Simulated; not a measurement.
## NbP in space group I4_1/amd: the states at the Fermi level

The calculation's input:

```yaml
crystal:
  lattice:
    - [-1.6625, 1.6625, 5.69]
    - [1.6625, -1.6625, 5.69]
    - [1.6625, 1.6625, -5.69]
  atoms:
    - { symbol: Nb, position: [0.0, 0.0, 0.0] }
    - { symbol: Nb, position: [0.75, 0.25, 0.5] }
    - { symbol: P, position: [0.5, 0.5, 0.0] }
    - { symbol: P, position: [0.25, 0.75, 0.5] }
basis:
  ecutwfc: 420
kpoints:
  mp_grid: { grid: [16, 16, 16] }
hamiltonian:
  xc: pbe
scf:
  occupations: { method: gaussian, width: 0.05 }
output:
  forces: true
  eigenvalues: true
  eigenstates:
    nscf_kmesh: { grid: [24, 24, 24] }
    top_band: c6
    de_dk: true
    localisation: true
  stress: true
checkpoint:
  write: ck
  compress: false
  write_wavefunctions: false
  write_every: 100000
```

Launched as:

```sh
dft run input.yaml --threads 1 --pin off --max-ram 3072MiB --backend cpu --events-out ev --progress --plain --runs-dir out
```

These are results of an electronic-structure code, DFT PBE, scalar-relativistic, plane waves, PAW; levels and slopes on a dense k mesh at the converged density, not measurements. No spin polarisation. k mesh for the levels: 24×24×24. Unrelaxed database geometry (residual pressure 19 GPa). Sheets, masses and frequencies are those of this strained cell.

Part 1: The sheets

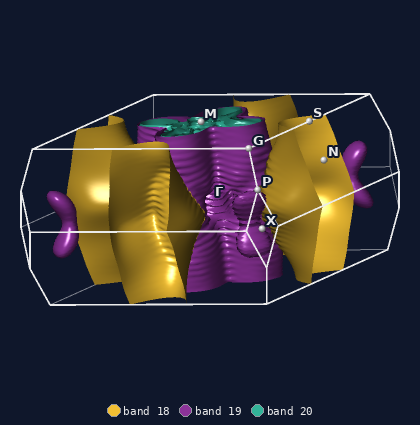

The figure shows the computed Fermi surface of this crystal. Each colour is one band. The brighter face of a sheet looks towards empty states.

What does each sheet look like, and where are the electron and hole pockets?

Answer. Three bands cross the Fermi level.

Band 18: two open hole tubes parallel to Γ–M.
Band 19: two electron pockets on the Γ–X line (each 0.28 % of the zone), two electron pockets on the Γ–X line (each 0.27 % of the zone) and one open electron tube parallel to Γ–M.
Band 20: one open electron tube parallel to Γ–M.

Part 2: Weight on the atoms

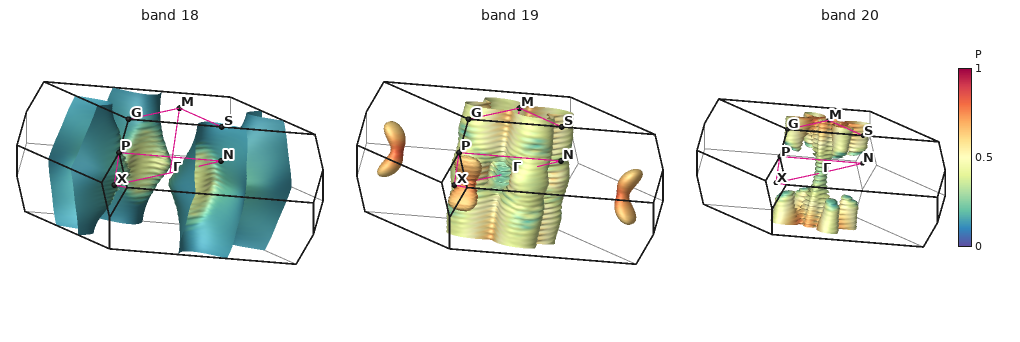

Fermi surface of this crystal, coloured by the weight of the states on P (Voronoi cells).

On which elements do the states at the Fermi level lie?

Answer. Band 18: Nb (81 %) and P (19 %). Band 19: Nb (52 %) and P (48 %). Band 20: Nb (50 %) and P (50 %).

Part 3: Speeds

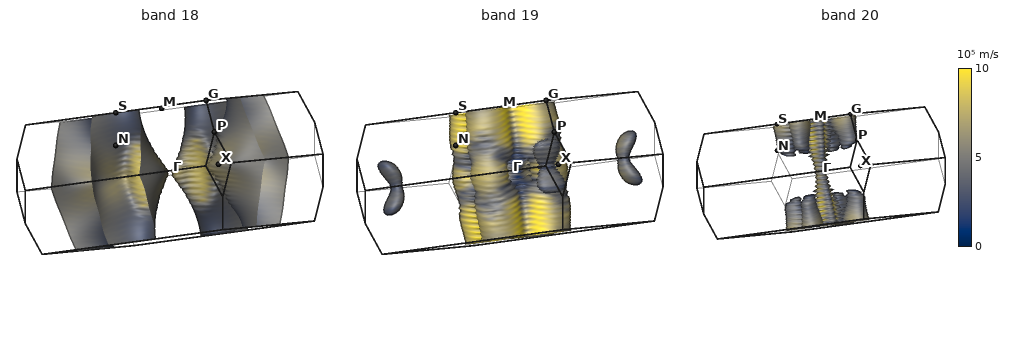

Fermi surface of this crystal, coloured by the Fermi speed.

Give the range and mean of the Fermi speed for each band.

Answer. Band 18: 3.2 to 7.8 × 10⁵ m/s over most of the sheet, 5.0 × 10⁵ m/s on average over states. Band 19: 3.1 to 9.5 × 10⁵ m/s over most of the sheet, 5.5 × 10⁵ m/s on average over states. Band 20: 3.2 to 8.9 × 10⁵ m/s over most of the sheet, 4.8 × 10⁵ m/s on average over states.

Part 4: Cuts and bands

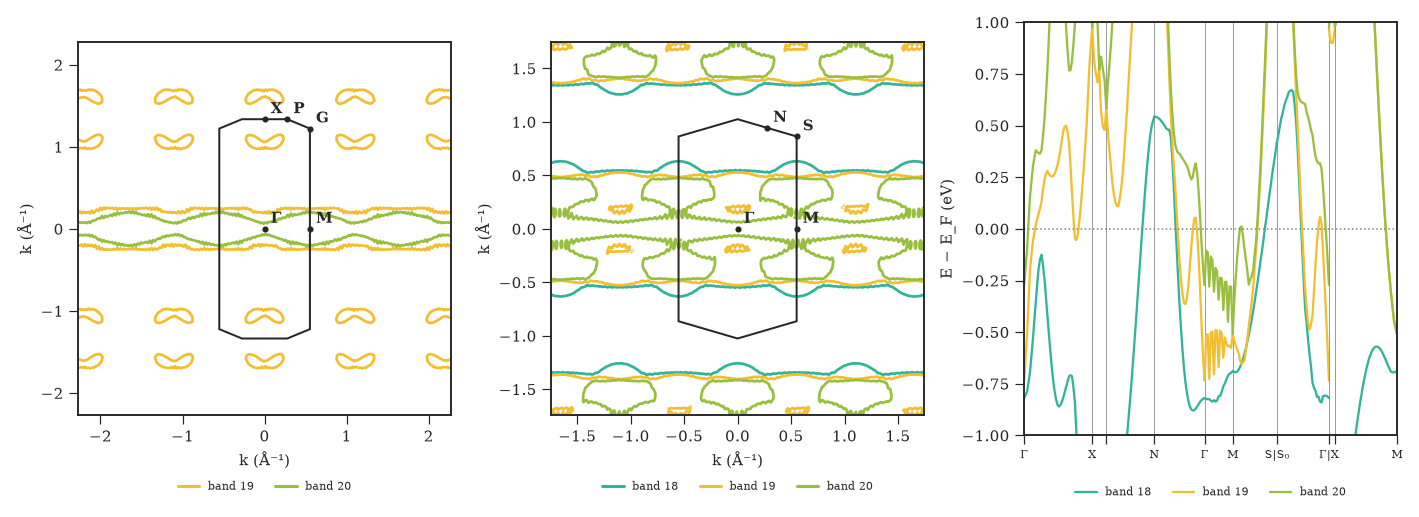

This crystal: cuts through the Fermi surface in the plane through Γ, M and X and the plane through Γ, M and N, and the bands that cross the Fermi level.

Give each band's level at the labelled points, in eV from the Fermi level.

Answer.
| band | Γ | M | X | P | N |
| --- | --- | --- | --- | --- | --- |
| band 18 | −0.82 | −0.69 | below | below | +0.54 |
| band 19 | −0.73 | −0.51 | +0.98 | +0.58 | above |
| band 20 | −0.27 | −0.51 | +0.98 | +0.58 | above |

Negative values are filled states; "above" and "below" lie outside the plotted window.

Spin-orbit coupling is left out; with Nb it can split, shift or remove sheets. The mesh is coarse (steps of 0.11 Å⁻¹). Necks and pockets thinner than about two mesh steps aren't resolved, so separate pockets may in truth be joined.

Run time: the run behind this (4 atoms in its input) took 1.7 min of wall time on one thread of Arm Neoverse V1, with a peak memory of 0.94 GiB. The host was shared, so the time is rough. The program was a development build.
